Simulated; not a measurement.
# Geometry relaxation, with input and output: Al₈As₈H₃CI (part 1 of 3)

System: Al₈As₈H₃CI (slab, 21 atoms in the cell).
Method: DFT PBE+D3(BJ), scalar-relativistic, plane waves, PAW, no spin polarisation.

The structure derives from an entry of the Crystallography Open Database. The input holds or restrains some coordinates. Forces given for the steps count only the free coordinates. It belongs to a series of runs on one base structure; here: 1 CH3I a cell, flat, over a top Al site. Figures and captions count atoms from 1; the log counts them from 0 in places.

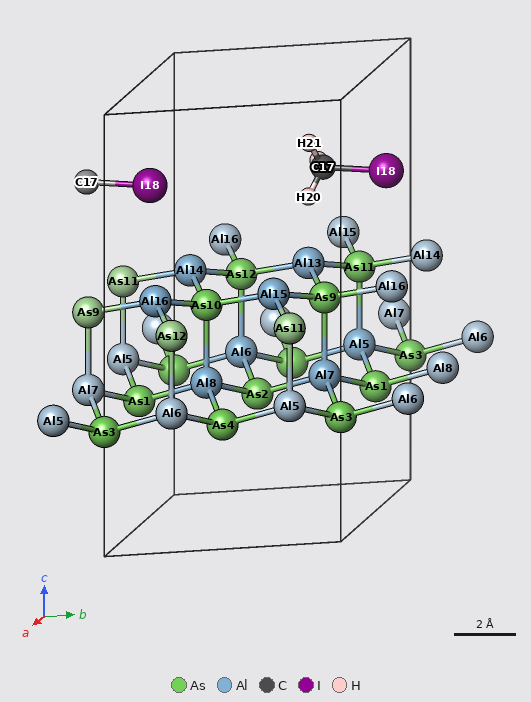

*The input geometry (ball-and-stick view of the cell of the calculation, with the vacuum cut short, seen slightly off an axis; neighbours outside the cell are drawn fainter; atoms are numbered from 1 in the order of the input). An atom can appear more than once, as a periodic image.*

Input
```yaml
crystal:
  lattice:
    - [8.0103882437, 0.0, 0.0]
    - [-4.0051941218, 6.9371997132, 0.0]
    - [0.0, 0.0, 23.896084133]
  atoms:
    - { symbol: As, position: [0.5, 0.0, 0.3347828856] }
    - { symbol: As, position: [0.5, 0.5, 0.3347828856] }
    - { symbol: As, position: [0.0, 0.0, 0.3347828856] }
    - { symbol: As, position: [0.0, 0.5, 0.3347828856] }
    - { symbol: Al, position: [0.1666666667, 0.8333333333, 0.3689958897] }
    - { symbol: Al, position: [0.1666666667, 0.3333333333, 0.3689958897] }
    - { symbol: Al, position: [0.6666666667, 0.8333333333, 0.3689958897] }
    - { symbol: Al, position: [0.6666666667, 0.3333333333, 0.3689958897] }
    - { symbol: As, position: [0.6666666667, 0.8333333333, 0.4801588797] }
    - { symbol: As, position: [0.6666666667, 0.3333333333, 0.4801588797] }
    - { symbol: As, position: [0.1666666667, 0.8333333333, 0.4801588797] }
    - { symbol: As, position: [0.1666666667, 0.3333333333, 0.4801588797] }
    - { symbol: Al, position: [0.3333333333, 0.6666666667, 0.5036996729] }
    - { symbol: Al, position: [0.3333333333, 0.1666666667, 0.5036996729] }
    - { symbol: Al, position: [0.8333333333, 0.6666666667, 0.5036996729] }
    - { symbol: Al, position: [0.8333333333, 0.1666666667, 0.5036996729] }
    - { symbol: C, position: [0.2805548912, 0.71262662, 0.6351982056] }
    - { symbol: I, position: [0.4107948191, 1.0188209304, 0.6351982056] }
    - { symbol: H, position: [0.121656685, 0.6465877222, 0.6325324969] }
    - { symbol: H, position: [0.3333333333, 0.6666666667, 0.5986943167] }
    - { symbol: H, position: [0.3189164774, 0.6652945646, 0.6743678032] }
basis:
  ecutwfc: 420
kpoints:
  mp_grid: { grid: [2, 2, 1] }
hamiltonian:
  xc: pbe
  dispersion: d3bj
scf:
  occupations: { method: gaussian, width: 0.05 }
output:
  forces: true
  eigenvalues: true
  write_density: true
  write_potential: true
  elf: true
  volumetric_format: npy
relax:
  adjacent_minimum: "off"
  f_tol: 0.04
  max_steps: 100
  constraints: [{ sites: [0, 1, 2, 3, 4, 5, 6, 7] }]
efield:
  axis: 3
  dipole_correction: true
  ramp_width: 0.04
```

Run on 4 threads of Arm Neoverse V1, 24 GiB of memory available, shared host.

Command:
```bash
dft run input.yaml --threads 4 --pin off --max-ram 10240MiB --backend cpu --events-out ev --progress --plain --runs-dir out
```

What the program printed
```
Engine: dft, aarch64-unknown-linux-gnu
Pseudopotentials: kind: paw
Pseudopotential: As, paw, valence charge 15, recommended cutoff 420 eV (normal), As.paw
Pseudopotential: Al, paw, valence charge 3, recommended cutoff 420 eV (normal), Al.paw
Pseudopotential: C, paw, valence charge 4, recommended cutoff 420 eV (normal), C.paw
Pseudopotential: I, paw, valence charge 17, recommended cutoff 420 eV (normal), I.paw
Pseudopotential: H, paw, valence charge 1, recommended cutoff 420 eV (normal), H.paw
Functional definition: PBE
  parameter kappa = 0.804
  parameter beta = 0.06672455060314922
  exchange = pbe_x(kappa = kappa, mu = beta*pi^2/3)
  correlation = pbe_c(beta = beta)
Crystal: 21 atoms, lattice volume = 1327.897 Å³
Basis set: ecut = 420 eV, 26065 PW (Γ), exchange–correlation on 108×108×320 points (8 copies of the dense FFT grid, shifted against one another)
Bands: 105, of which v1, the nominal top of the filled ones, is band 84 counted from 1 (83 counted from 0)
Symmetry: 1 space group operations
Space group: P1 (ITA 1), of the structure as read, at distance tolerance 1.1e-4 Å
k-points: 4
Non-local potential: As, projectors of the file, l = 0: 2, l = 1: 2, l = 2: 3, l = 3: 1
Non-local potential: Al, projectors of the file, l = 0: 2, l = 1: 2, l = 2: 1
Non-local potential: C, projectors of the file, l = 0: 2, l = 1: 2, l = 2: 1
Non-local potential: I, projectors of the file, l = 0: 2, l = 1: 2, l = 2: 2, l = 3: 2
Non-local potential: H, projectors of the file, l = 0: 2, l = 1: 1
PAW form: soft (Blöchl's): semilocal exchange-correlation on the pseudo side does not see the compensation charge
PAW one-centre angular grid: As, 590 points (default); XC on 64 Gauss nodes
PAW one-centre angular grid: Al, 110 points (default); XC on 64 Gauss nodes
PAW one-centre angular grid: C, 110 points (default); XC on 64 Gauss nodes
PAW one-centre angular grid: I, 590 points (default); XC on 64 Gauss nodes
PAW one-centre angular grid: H, 110 points (default); XC on 64 Gauss nodes
Initial density: superposition of atomic densities (neutral atoms: chi_scale 0, normalization atom), corrected by the library's trained network
Initial wavefunctions: pseudopotential atomic-orbital guess
Functional: x = pbe(κ = 0.804, μ = 0.2195149727645171), c = pbe(β = 0.06672455060314922)
SCF iter   1: F=—  HF=-50965.042886 eV  |F-HF|=—  |Δ(HF+E_count)|=         —  Δρ=2.82e-3  dr2=2.23e0  ethr=1.77e-3  p=0.503 e·Å  D=6.86e-2 V/Å  ΔV_dip=-1.64 eV  dr2_dipole=9.54e-1  V_vac-E_F(+/−)=3.70/5.34 eV  ⟨swp⟩=8.8  Hψ=1888  notcnv=0  defer=24
efield: sawtooth ramp at fractional position 0.9846 (placed from the atoms, in the widest stretch of the axis that holds none; the zero of the levels goes with the place), width 0.0400; the density the first Hamiltonian is built on has a dipole p = 0.503 e·Å; the dipole correction subtracts the counter field D = 6.86e-2 V/Å, which shifts the + side's vacuum level by -1.64 eV against the − side's; the planar-averaged density in the ramp window peaks in size at 7.3e-6 e/Å³
preconditioner: auto → Resta (q_TF=auto, 1.933 Å⁻¹)  ε∞=2.2  [insulator: Δε(μ)=0.794 eV  Ē_g=8.007 eV  σ=0.050 eV  W_gap=1.00  n_scr=176 (ndim 8)  ℏωp=8.9 eV  f_vac=0.611  D(μ)=0.00/eV (n_scr^D=0)  ε∞_Penn≈2.2  vacuum switching on, ρ_ref=4.7e-3 e/Å³]
SCF iter   2: F=—  HF=-50967.796369 eV  |F-HF|=—  |Δ(HF+E_count)|=    2.75e0  Δρ=2.15e-2  dr2=1.13e2  ethr=1.33e-3  p=1.418 e·Å  D=1.93e-1 V/Å  ΔV_dip=-4.62 eV  dr2_dipole=4.79e1  V_vac-E_F(+/−)=1.95/6.57 eV  ⟨swp⟩=3.5  Hψ=609  notcnv=0  defer=54  recentre
preconditioner: auto → LDOS  [metal: Δε(μ)=0.043 eV  Ē_g=7.391 eV  σ=0.050 eV  W_gap=0.43  n_scr=176 (ndim 8)  ℏωp=8.8 eV  f_vac=0.611  D(μ)=26.29/eV (n_scr^D=176)  β→1.0]
SCF iter   3: F=—  HF=-50964.964003 eV  |F-HF|=—  |Δ(HF+E_count)|=    2.83e0  Δρ=2.43e-3  dr2=1.64e0  ethr=1.33e-3  p=0.555 e·Å  D=7.57e-2 V/Å  ΔV_dip=-1.81 eV  dr2_dipole=7.08e-1  V_vac-E_F(+/−)=3.57/5.37 eV  ⟨swp⟩=3.5  Hψ=590  notcnv=0  defer=31
SCF iter   4: F=—  HF=-50964.837919 eV  |F-HF|=—  |Δ(HF+E_count)|=   1.26e-1  Δρ=1.80e-3  dr2=7.68e-1  ethr=9.74e-4  p=0.663 e·Å  D=9.03e-2 V/Å  ΔV_dip=-2.16 eV  dr2_dipole=3.27e-1  V_vac-E_F(+/−)=3.29/5.45 eV  ⟨swp⟩=1.5  Hψ=488  notcnv=0  defer=43
SCF iter   5: F=—  HF=-50964.769699 eV  |F-HF|=—  |Δ(HF+E_count)|=   6.82e-2  Δρ=1.48e-3  dr2=2.69e-1  ethr=4.57e-4  p=0.752 e·Å  D=1.02e-1 V/Å  ΔV_dip=-2.45 eV  dr2_dipole=9.76e-2  V_vac-E_F(+/−)=3.08/5.53 eV  ⟨swp⟩=2.0  Hψ=387  notcnv=0  defer=54
SCF iter   6: F=—  HF=-50965.228736 eV  |F-HF|=—  |Δ(HF+E_count)|=   4.59e-1  Δρ=7.25e-3  dr2=1.17e1  ethr=1.60e-4  p=1.122 e·Å  D=1.53e-1 V/Å  ΔV_dip=-3.65 eV  dr2_dipole=4.92e0  V_vac-E_F(+/−)=2.20/5.85 eV  ⟨swp⟩=3.2  Hψ=663  notcnv=0  defer=54  recentre
SCF iter   7: F=—  HF=-50964.791618 eV  |F-HF|=—  |Δ(HF+E_count)|=   4.37e-1  Δρ=4.14e-3  dr2=3.92e0  ethr=1.60e-4  p=0.990 e·Å  D=1.35e-1 V/Å  ΔV_dip=-3.22 eV  dr2_dipole=1.57e0  V_vac-E_F(+/−)=2.41/5.63 eV  ⟨swp⟩=3.0  Hψ=527  notcnv=0  defer=55
SCF iter   8: F=—  HF=-50964.771034 eV  |F-HF|=—  |Δ(HF+E_count)|=   2.06e-2  Δρ=1.78e-3  dr2=3.61e-1  ethr=1.60e-4  p=0.806 e·Å  D=1.10e-1 V/Å  ΔV_dip=-2.62 eV  dr2_dipole=1.21e-1  V_vac-E_F(+/−)=2.87/5.50 eV  ⟨swp⟩=3.2  Hψ=492  notcnv=0  defer=55
SCF iter   9: F=—  HF=-50964.735375 eV  |F-HF|=—  |Δ(HF+E_count)|=   3.57e-2  Δρ=1.52e-3  dr2=4.50e-1  ethr=1.60e-4  p=0.981 e·Å  D=1.34e-1 V/Å  ΔV_dip=-3.19 eV  dr2_dipole=1.92e-1  V_vac-E_F(+/−)=2.41/5.60 eV  ⟨swp⟩=3.0  Hψ=537  notcnv=0  defer=54
SCF iter  10: F=—  HF=-50964.717245 eV  |F-HF|=—  |Δ(HF+E_count)|=   1.81e-2  Δρ=5.48e-4  dr2=6.48e-3  ethr=1.60e-4  p=0.918 e·Å  D=1.25e-1 V/Å  ΔV_dip=-2.99 eV  dr2_dipole=5.45e-5  V_vac-E_F(+/−)=2.52/5.51 eV  ⟨swp⟩=1.2  Hψ=368  notcnv=0  defer=54
SCF iter  11: F=—  HF=-50964.716532 eV  |F-HF|=—  |Δ(HF+E_count)|=   7.13e-4  Δρ=3.13e-4  dr2=6.75e-3  ethr=3.86e-6  p=0.903 e·Å  D=1.23e-1 V/Å  ΔV_dip=-2.94 eV  dr2_dipole=1.97e-3  V_vac-E_F(+/−)=2.55/5.49 eV  ⟨swp⟩=2.0  Hψ=596  notcnv=0  defer=54
SCF iter  12: F=—  HF=-50964.716203 eV  |F-HF|=—  |Δ(HF+E_count)|=   3.29e-4  Δρ=2.13e-4  dr2=4.89e-3  ethr=3.86e-6  p=0.903 e·Å  D=1.23e-1 V/Å  ΔV_dip=-2.94 eV  dr2_dipole=1.72e-3  V_vac-E_F(+/−)=2.55/5.49 eV  ⟨swp⟩=1.0  Hψ=366  notcnv=0  defer=54
SCF iter  13: F=—  HF=-50964.716194 eV  |F-HF|=—  |Δ(HF+E_count)|=   9.28e-6  Δρ=1.83e-4  dr2=4.96e-3  ethr=2.91e-6  p=0.902 e·Å  D=1.23e-1 V/Å  ΔV_dip=-2.94 eV  dr2_dipole=1.93e-3  V_vac-E_F(+/−)=2.55/5.49 eV  ⟨swp⟩=1.0  Hψ=366  notcnv=0  defer=54
SCF iter  14: F=—  HF=-50964.716010 eV  |F-HF|=—  |Δ(HF+E_count)|=   1.83e-4  Δρ=1.53e-4  dr2=3.87e-3  ethr=2.91e-6  p=0.904 e·Å  D=1.23e-1 V/Å  ΔV_dip=-2.94 eV  dr2_dipole=1.54e-3  V_vac-E_F(+/−)=2.54/5.49 eV  ⟨swp⟩=1.0  Hψ=366  notcnv=0  defer=54
SCF iter  15: F=—  HF=-50964.715631 eV  |F-HF|=—  |Δ(HF+E_count)|=   3.79e-4  Δρ=3.94e-5  dr2=1.50e-4  ethr=2.30e-6  p=0.912 e·Å  D=1.24e-1 V/Å  ΔV_dip=-2.97 eV  dr2_dipole=6.09e-5  V_vac-E_F(+/−)=2.52/5.49 eV  ⟨swp⟩=1.0  Hψ=366  notcnv=0  defer=54
SCF iter  16: F=-50964.715603 eV  HF=-50964.715623 eV  |F-HF|=2.00e-5  |Δ(HF+E_count)|=   8.03e-6  Δρ=1.21e-5  dr2=1.68e-5  ethr=2.38e-8  p=0.914 e·Å  D=1.25e-1 V/Å  ΔV_dip=-2.98 eV  dr2_dipole=5.72e-6  V_vac-E_F(+/−)=2.51/5.49 eV  ⟨swp⟩=24.5  Hψ=4663  notcnv=0
SCF 1 converged in 16 iterations: F = -50964.715603 eV  dr2 = 1.68e-5
  greatest PAW one-centre occupation: 0.999 electrons in one spin orbital (limit 2), on the As atom at site 1 (counted from 0), in its partial waves of l = 2
relax step   1: F+E_penalty+E_count = -50964.71560337 eV  Δ(F+E_penalty+E_count) = +0.000e0 eV  max|allowed force component| = 8.244e-1 eV/Å  Δτ_max = 0.0000 Å  (16 SCF iters, dr2 threshold 4.00e-5 eV, accepted)
Initial density: handed on by an earlier stage of this run
Initial wavefunctions: those handed on with the density
iter 1 solved again at ethr=1.63e-4 eV; its pass at ethr=3.10e-3 eV (dr2=2.74e-1 eV) is discarded
SCF iter   1: F=—  HF=-50964.845639 eV  |F-HF|=—  |Δ(HF+E_count)|=         —  Δρ=6.41e-3  dr2=2.90e-1  ethr=1.63e-4  p=0.914 e·Å  D=1.25e-1 V/Å  ΔV_dip=-2.98 eV  dr2_dipole=8.06e-4  V_vac-E_F(+/−)=2.52/5.50 eV  ⟨swp⟩=2.0  Hψ=1511  notcnv=0  defer=54
efield: sawtooth ramp at fractional position 0.9846 (handed on by an earlier solve), width 0.0400; the density the first Hamiltonian is built on has a dipole p = 0.914 e·Å; the dipole correction subtracts the counter field D = 1.25e-1 V/Å, which shifts the + side's vacuum level by -2.98 eV against the − side's; the planar-averaged density in the ramp window peaks in size at 1.9e-6 e/Å³
preconditioner: auto → LDOS  [insulator: Δε(μ)=0.121 eV  Ē_g=7.844 eV  σ=0.050 eV  W_gap=0.91  n_scr=176 (ndim 8)  ℏωp=8.9 eV  f_vac=0.611  D(μ)=4.08/eV (n_scr^D=4)  ε∞_Penn≈2.3  β→1.0]
SCF iter   2: F=—  HF=-50964.798777 eV  |F-HF|=—  |Δ(HF+E_count)|=   4.69e-2  Δρ=1.48e-3  dr2=4.22e-2  ethr=1.63e-4  p=0.910 e·Å  D=1.24e-1 V/Å  ΔV_dip=-2.96 eV  dr2_dipole=2.76e-3  V_vac-E_F(+/−)=2.53/5.50 eV  ⟨swp⟩=3.0  Hψ=873  notcnv=0  defer=54
SCF iter   3: F=—  HF=-50964.792576 eV  |F-HF|=—  |Δ(HF+E_count)|=   6.20e-3  Δρ=5.82e-4  dr2=5.16e-3  ethr=2.51e-5  p=0.916 e·Å  D=1.25e-1 V/Å  ΔV_dip=-2.98 eV  dr2_dipole=1.43e-4  V_vac-E_F(+/−)=2.51/5.49 eV  ⟨swp⟩=2.2  Hψ=758  notcnv=0  defer=54
SCF iter   4: F=—  HF=-50964.791603 eV  |F-HF|=—  |Δ(HF+E_count)|=   9.73e-4  Δρ=2.66e-4  dr2=1.91e-3  ethr=3.07e-6  p=0.913 e·Å  D=1.24e-1 V/Å  ΔV_dip=-2.97 eV  dr2_dipole=1.75e-4  V_vac-E_F(+/−)=2.51/5.49 eV  ⟨swp⟩=2.0  Hψ=716  notcnv=0  defer=54
SCF iter   5: F=—  HF=-50964.791341 eV  |F-HF|=—  |Δ(HF+E_count)|=   2.62e-4  Δρ=1.38e-4  dr2=6.37e-4  ethr=1.14e-6  p=0.911 e·Å  D=1.24e-1 V/Å  ΔV_dip=-2.97 eV  dr2_dipole=1.20e-4  V_vac-E_F(+/−)=2.52/5.49 eV  ⟨swp⟩=2.0  Hψ=643  notcnv=0  defer=54
SCF iter   6: F=—  HF=-50964.791241 eV  |F-HF|=—  |Δ(HF+E_count)|=   9.98e-5  Δρ=4.22e-5  dr2=8.08e-5  ethr=3.79e-7  p=0.908 e·Å  D=1.24e-1 V/Å  ΔV_dip=-2.96 eV  dr2_dipole=7.12e-6  V_vac-E_F(+/−)=2.53/5.48 eV  ⟨swp⟩=2.0  Hψ=518  notcnv=0  defer=54
SCF iter   7: F=-50964.791216 eV  HF=-50964.791225 eV  |F-HF|=9.31e-6  |Δ(HF+E_count)|=   1.60e-5  Δρ=1.65e-5  dr2=1.33e-5  ethr=2.53e-8  p=0.907 e·Å  D=1.24e-1 V/Å  ΔV_dip=-2.95 eV  dr2_dipole=2.07e-6  V_vac-E_F(+/−)=2.53/5.48 eV  ⟨swp⟩=23.2  Hψ=4619  notcnv=0
SCF 2 converged in 7 iterations: F = -50964.791216 eV  dr2 = 1.33e-5
[... from here on the iterations of each SCF are left out, up to the last one ...]
relax step   2: F+E_penalty+E_count = -50964.79121607 eV  Δ(F+E_penalty+E_count) = -7.561e-2 eV  max|allowed force component| = 4.292e-1 eV/Å  Δτ_max = 0.1943 Å  (7 SCF iters, dr2 threshold 4.25e-5 eV, accepted)
[... from here on the SCF iterations and repeated set-up lines of each step are left out, up to the last step ...]
SCF 3 converged in 7 iterations: F = -50964.848832 eV  dr2 = 3.84e-6
relax step   3: F+E_penalty+E_count = -50964.84883163 eV  Δ(F+E_penalty+E_count) = -5.762e-2 eV  max|allowed force component| = 3.045e-1 eV/Å  Δτ_max = 0.1921 Å  (7 SCF iters, dr2 threshold 1.15e-5 eV, accepted)
SCF 4 converged in 9 iterations: F = -50964.916481 eV  dr2 = 3.49e-6
relax step   4: F+E_penalty+E_count = -50964.91648081 eV  Δ(F+E_penalty+E_count) = -6.765e-2 eV  max|allowed force component| = 3.737e-1 eV/Å  Δτ_max = 0.1933 Å  (9 SCF iters, dr2 threshold 2.51e-5 eV, accepted)
SCF 5 converged in 8 iterations: F = -50964.977523 eV  dr2 = 4.27e-5
relax step   5: F+E_penalty+E_count = -50964.97752250 eV  Δ(F+E_penalty+E_count) = -6.104e-2 eV  max|allowed force component| = 2.648e-1 eV/Å  Δτ_max = 0.1945 Å  (8 SCF iters, dr2 threshold 7.03e-5 eV, accepted)
SCF 6 converged in 7 iterations: F = -50965.060090 eV  dr2 = 1.15e-5
relax step   6: F+E_penalty+E_count = -50965.06009016 eV  Δ(F+E_penalty+E_count) = -8.257e-2 eV  max|allowed force component| = 3.139e-1 eV/Å  Δτ_max = 0.1951 Å  (7 SCF iters, dr2 threshold 3.52e-5 eV, accepted)
SCF 7 converged in 6 iterations: F = -50965.166432 eV  dr2 = 1.57e-5
relax step   7: F+E_penalty+E_count = -50965.16643164 eV  Δ(F+E_penalty+E_count) = -1.063e-1 eV  max|allowed force component| = 3.807e-1 eV/Å  Δτ_max = 0.1954 Å  (6 SCF iters, dr2 threshold 4.94e-5 eV, accepted)
SCF 8 converged in 6 iterations: F = -50965.300365 eV  dr2 = 3.02e-5
relax step   8: F+E_penalty+E_count = -50965.30036536 eV  Δ(F+E_penalty+E_count) = -1.339e-1 eV  max|allowed force component| = 3.891e-1 eV/Å  Δτ_max = 0.1953 Å  (6 SCF iters, dr2 threshold 1.00e-4 eV, accepted)
SCF 9 converged in 6 iterations: F = -50965.477501 eV  dr2 = 2.11e-5
relax step   9: F+E_penalty+E_count = -50965.47750137 eV  Δ(F+E_penalty+E_count) = -1.771e-1 eV  max|allowed force component| = 4.385e-1 eV/Å  Δτ_max = 0.1940 Å  (6 SCF iters, dr2 threshold 1.00e-4 eV, accepted)
SCF 10 converged in 6 iterations: F = -50965.738926 eV  dr2 = 2.75e-5
relax step  10: F+E_penalty+E_count = -50965.73892576 eV  Δ(F+E_penalty+E_count) = -2.614e-1 eV  max|allowed force component| = 4.849e-1 eV/Å  Δτ_max = 0.1949 Å  (6 SCF iters, dr2 threshold 1.00e-4 eV, accepted)
SCF 11 converged in 7 iterations: F = -50965.977887 eV  dr2 = 2.13e-6
relax step  11: F+E_penalty+E_count = -50965.97788698 eV  Δ(F+E_penalty+E_count) = -2.390e-1 eV  max|allowed force component| = 4.065e-1 eV/Å  Δτ_max = 0.1950 Å  (7 SCF iters, dr2 threshold 1.00e-4 eV, accepted)
SCF 12 converged in 6 iterations: F = -50966.158938 eV  dr2 = 1.25e-5
relax step  12: F+E_penalty+E_count = -50966.15893844 eV  Δ(F+E_penalty+E_count) = -1.811e-1 eV  max|allowed force component| = 3.104e-1 eV/Å  Δτ_max = 0.1956 Å  (6 SCF iters, dr2 threshold 1.00e-4 eV, accepted)
SCF 13 converged in 6 iterations: F = -50966.289498 eV  dr2 = 1.20e-5
relax step  13: F+E_penalty+E_count = -50966.28949761 eV  Δ(F+E_penalty+E_count) = -1.306e-1 eV  max|allowed force component| = 2.339e-1 eV/Å  Δτ_max = 0.1918 Å  (6 SCF iters, dr2 threshold 5.61e-5 eV, accepted)
SCF 14 converged in 6 iterations: F = -50966.391155 eV  dr2 = 1.26e-5
relax step  14: F+E_penalty+E_count = -50966.39115524 eV  Δ(F+E_penalty+E_count) = -1.017e-1 eV  max|allowed force component| = 1.860e-1 eV/Å  Δτ_max = 0.1951 Å  (6 SCF iters, dr2 threshold 3.11e-5 eV, accepted)
SCF 15 converged in 6 iterations: F = -50966.463149 eV  dr2 = 1.18e-5
relax step  15: F+E_penalty+E_count = -50966.46314946 eV  Δ(F+E_penalty+E_count) = -7.199e-2 eV  max|allowed force component| = 1.525e-1 eV/Å  Δτ_max = 0.1925 Å  (6 SCF iters, dr2 threshold 1.96e-5 eV, accepted)
SCF 16 converged in 6 iterations: F = -50966.514518 eV  dr2 = 1.11e-5
relax step  16: F+E_penalty+E_count = -50966.51451850 eV  Δ(F+E_penalty+E_count) = -5.137e-2 eV  max|allowed force component| = 1.709e-1 eV/Å  Δτ_max = 0.2000 Å  (6 SCF iters, dr2 threshold 1.47e-5 eV, accepted)
SCF 17 converged in 6 iterations: F = -50966.550561 eV  dr2 = 1.61e-5
```

Timing: the PBE+D3(BJ) relaxation behind this (21 atoms in its input) took 7.8 min on 4 threads of Arm Neoverse V1. The machine was shared, so the time is rough. The program was a development build.
